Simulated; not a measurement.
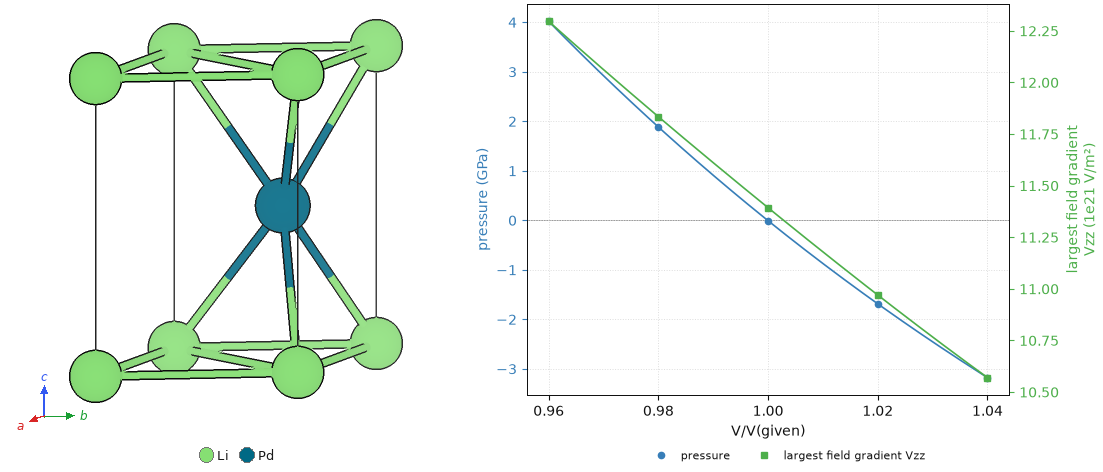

How it was computed, with an electronic-structure code: periodic Kohn-Sham DFT of a crystal at fixed atoms, scaled to the stated factor times the given cell; pressure positive in compression. Level: r2SCAN.

- method: frozen-core PAW
- relativity: scalar
- k mesh: 15×15×9
- occupations: Fermi–Dirac
- smearing width: 0.05 eV
- wave cutoff: 500 eV
- PAW set: soft_2

Cell as given: a = 2.776 Å, b = 2.776 Å, c = 4.106 Å, α = 90.00°, β = 90.00°, γ = 120.00°; 2 atoms.

**Figure.** Pressure and largest field gradient Vzz against V/V(given) for LiPd, space group P-6m2 (No. 187). The conventional cell is drawn beside the plot.

V(given) is 13.70 Å³/atom.

The pressure falls from 4.019 GPa at V/V(given) 0.96 to −3.177 GPa at 1.04, and changes sign near 1.00. The largest field gradient Vzz falls from 12.296 1e21 V/m² at V/V(given) 0.96 to 10.570 1e21 V/m² at 1.04. The volume at zero pressure from a fit of the pressures is 13.7 Å³/atom. The bulk modulus from that fit is 89.5 GPa.

Caveats: PAW files made with PBE; field gradient without spin-orbit coupling on heavy atoms; no gap: field gradients move with the k mesh; the atomic fractions, and in a volume scan the shape, are frozen while scaling, which makes layered, chain and framework solids too stiff.

Timing: 5 timed runs behind this (inputs of 2 atoms) took 13 to 31 s of wall time each (median 18 s), on one thread (processor not recorded). Launch command: `dft run input.yaml --threads 1 --pin off --max-ram 2048MiB --backend cpu --events-out ev --progress --plain --runs-dir out`. The program was a development build.
